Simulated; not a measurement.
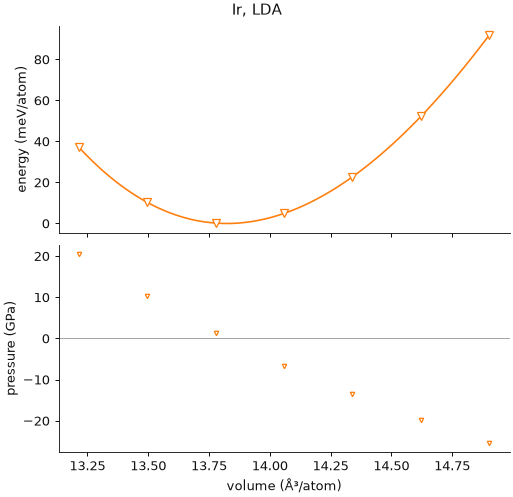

Method: plane-wave DFT, no spin polarisation; energies at scaled volumes of the given cell, shape and fractions fixed, counted from the fit's minimum, third-order Birch-Murnaghan fit. Level: LDA.

- k mesh: 12×12×12
- occupations: Fermi–Dirac
- smearing width: 0.05 eV
- potentials: built-in PAW
- wave cutoff: 420 eV
- density cutoff: 1680 eV

Cell as given: a = 2.709 Å, b = 2.709 Å, c = 2.709 Å, α = 60.00°, β = 60.00°, γ = 60.00°; 1 atom.

Energy and pressure against volume for Ir, space group Fm-3m (No. 225).

A third-order Birch–Murnaghan fit gives V0 = 13.82 Å³/atom, B0 = 406 GPa and B′ = 5.0. The energy is 37.14 meV/atom at volume 13.22 Å³/atom and 91.84 meV/atom at 14.90 Å³/atom; the lowest computed point is at volume 13.78 Å³/atom (0.19 meV/atom). The pressure falls from 20.47 GPa at volume 13.22 Å³/atom to −25.28 GPa at 14.90 Å³/atom, and changes sign near 13.83 Å³/atom.

Run time: the LDA equation of state behind this took 4.9 s on 2 threads of Arm Neoverse V1. The host was shared, so the time is rough. The program was a development build.
